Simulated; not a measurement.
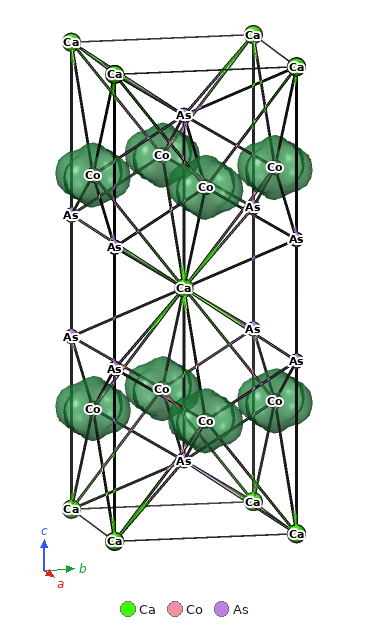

Figure. CaCo$_{2}$As$_{2}$. Isosurface of the spin density (up minus down) at +0.08 e/Å³ (green), seen slightly off an axis. Sticks mark near contacts.

Space group I4/mmm; a structure from a database of computed crystals, not necessarily the ambient phase; changed on purpose from its base cell (volume × 0.94, shape and atoms relaxed); computed pressure about 7 GPa in this cell; spin-polarised.

These are results of an electronic-structure code, DFT PBEsol, scalar-relativistic, plane waves, PAW, not measurements.

Core electrons are frozen (PAW), and the valence fields are smoothed inside the atomic spheres.

```
Ca Co As
1.0
     3.87634    0.00000    0.00000
     0.00000    3.87634    0.00000
     0.00000    0.00000    9.83694
Ca Co As
2 4 4
Cartesian
  0.0000 0.0000 0.0000
  1.9382 1.9382 4.9185
  0.0000 1.9382 2.4592
  1.9382 0.0000 7.3777
  1.9382 0.0000 2.4592
  0.0000 1.9382 7.3777
  0.0000 0.0000 3.6384
  1.9382 1.9382 8.5569
  0.0000 0.0000 6.1986
  1.9382 1.9382 1.2801
```

Where is the spin, and how is it ordered?

The largest spin moments sit on Co: +0.5 μB (×4) in one cell of 10 atoms: parallel moments (a ferromagnetic arrangement) in this solution. The cell of the calculation (5 atoms) carries 1.1 μB of net spin moment.

A run of the PBEsol fixed-volume relaxation behind this (5 atoms in its input) took 3 min on 2 threads of Arm Neoverse V2, with a peak memory of 0.99 GiB. Launch command: `dft run input.yaml --threads 2 --pin off --max-ram 5120MiB --backend cpu --events-out ev --progress --plain --runs-dir out`. The host was shared, so the time is rough. The program was a development build.
